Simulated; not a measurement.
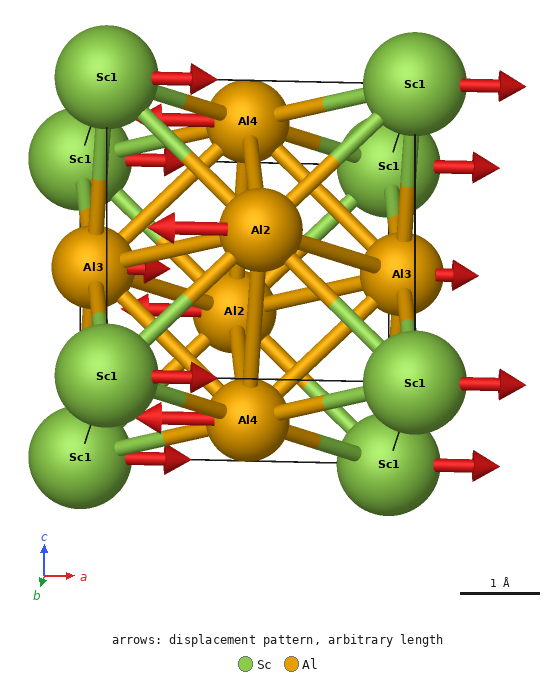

Lattice vibrations of solid ScAl$_{3}$ relaxed at 11 GPa, space group Pm-3m (No. 221), at the zone centre. The optical levels lie at 282 (×3), 299 (×3), 391 (×3) cm⁻¹. One mode is drawn. The red arrows are the displacements of the atoms (eigenvector over the root of the mass), of arbitrary overall length and sign. The picture is a ball-and-stick view of the cell of the calculation, seen from a free direction.

All numbers below come from an electronic-structure code, DFT PBEsol, scalar-relativistic, plane waves, PAW. (plane-wave cutoff 420 eV; k-point mesh 10 × 10 × 10; occupations fermi dirac; smearing width 0.15 eV; target pressure 11 GPa; no spin polarisation)

The frequencies depend somewhat on the k-mesh and the smearing.

**To which level does it belong?**

The level at 391 cm⁻¹. This is the T₁u mode (triply degenerate; one member of the set is drawn), the highest optical level, infrared-active by symmetry. All motion is along a; the kinetic energy is shared as Al 64 %, Sc 36 %. In this calculation the crystal has no gap, so free carriers would screen its infrared response.

Run time: the PBEsol phonon run behind this took 68 s of wall time on one thread of Intel Xeon Platinum 8259CL (Skylake/Cascade Lake), with a peak memory of 0.99 GiB. Command: `dft run input.yaml --threads 1 --pin off --max-ram 3072MiB --backend cpu --events-out ev --progress --plain --runs-dir out`. The host was shared with other jobs. The program was a development build.
